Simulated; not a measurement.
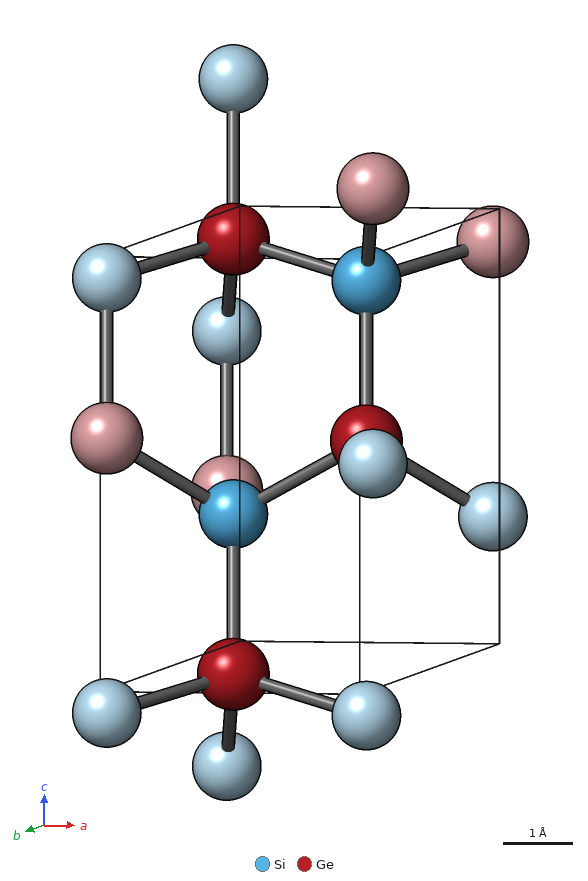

We look at a ball-and-stick model of the crystal from a general direction. One conventional unit cell is framed, with atoms on its boundary repeated. Every bond is drawn to its end, so some atoms lie outside the box, in fainter colours.

SiGe, space group P6_3mc (No. 186), a = 3.78 Å, b = 3.78 Å, c = 6.51 Å, α = 90.00°, β = 90.00°, γ = 120.00°.

Method used: DFT PBEsol, scalar-relativistic, plane waves, PAW. It ran with a cutoff energy of 420 eV, k-points on a 12×12×6 grid, Gaussian smearing of 0.02 eV, no spin polarisation.

### Metal or not?

A semiconductor at this level, with a gap of 0.13 eV.

### State the hydrostatic pressure.

The computed pressure is 4.5 GPa (compressed: it would expand). The stress isn't hydrostatic: its largest component is 6.8 GPa in size.

Starting structure: a structure listed in the Materials Project. Later steps of the study changed the cell or its atoms. The program was used for an electronic-structure calculation on it.

At this level of theory the run's own cell isn't at rest (compressed, at 5 GPa), so its distances can differ from those at equilibrium, the more so the softer the solid.

The run behind this (4 atoms in its input, 2 SCF iterations) needed 19 s of wall time on one thread of AMD EPYC 7R43 (Zen 3), with a peak memory of 0.44 GiB. The command was `dft run input.yaml --threads 1 --pin off --max-ram 2560MiB --backend cpu --events-out ev --progress --plain --runs-dir out`. The host was shared with other jobs. The program was a development build.
